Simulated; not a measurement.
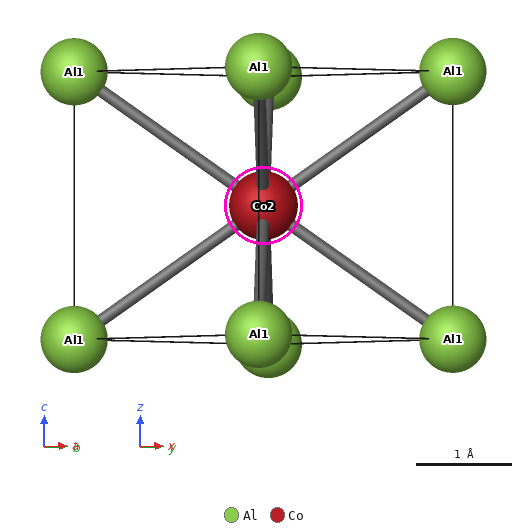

A crystal of AlCo (Pm-3m): Co2 (one in each cell of 2 atoms) is moved over the plane of the Cartesian directions [1 1 0] and z, all else fixed. The picture shows the reference cell. The ringed atoms are those of the scanned coordinate. The picture is a ball-and-stick view of the cell of the calculation, seen nearly along the normal of the scanned plane.

The calculation used DFT PBEsol, scalar-relativistic, plane waves, PAW. Set-up: plane-wave cutoff 420 eV; k-point mesh 16 × 16 × 16; occupations gaussian; smearing width 0.15 eV; no spin polarisation. Energies (free energies at the smearing named) are counted from the cell as listed in its source, which wasn't relaxed.

```
Al Co
1.0
     2.81940    0.00000    0.00000
     0.00000    2.81940    0.00000
     0.00000    0.00000    2.81940
Al Co
1 1
Direct
  0.00000 0.00000 0.00000
  0.50000 0.50000 0.50000
```

Question: What energies does the calculation give on a grid with rows −0.20, −0.10, 0.00, 0.10, 0.20 and columns −0.20, −0.10, 0.00, 0.10, 0.20 (displacement along [1 1 0] (Å); displacement along z (Å))?

Answer: Rows: displacement along [1 1 0] (Å); columns: displacement along z (Å); values in meV/cell.

```
       −0.20  −0.10  0.00  0.10  0.20
−0.20    344    209   164   209   344
−0.10    204     81    40    81   204
 0.00    159     40     0    40   159
 0.10    204     81    40    81   204
 0.20    344    209   164   209   344
```

In pairs of (displacement along [1 1 0] (Å); displacement along z (Å)): the lowest computed point lies at (0.00, 0.00) (0 meV/cell), the highest at (−0.20, −0.20), (0.20, 0.20), (0.20, −0.20), (−0.20, 0.20) (344 meV/cell).  Over the ranges scanned the energy rises by about as much along both axes.

As a map, interpolated between the computed points (dots):

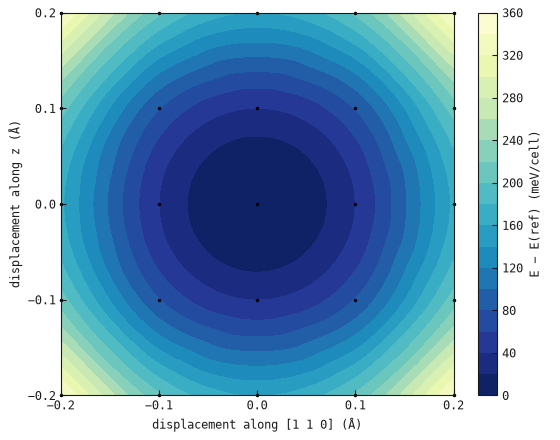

Run times: 9 of the runs behind this (PBEsol single point; inputs of 2 atoms) took 2.6 to 25 s of wall time each (median 19 s), on one thread of Intel Xeon Platinum 8375C (Ice Lake). Launch command: `dft run input.yaml --threads 1 --pin off --max-ram 2560MiB --backend cpu --events-out ev --progress --plain --runs-dir out`. The hosts were shared with other jobs. The program was a development build.
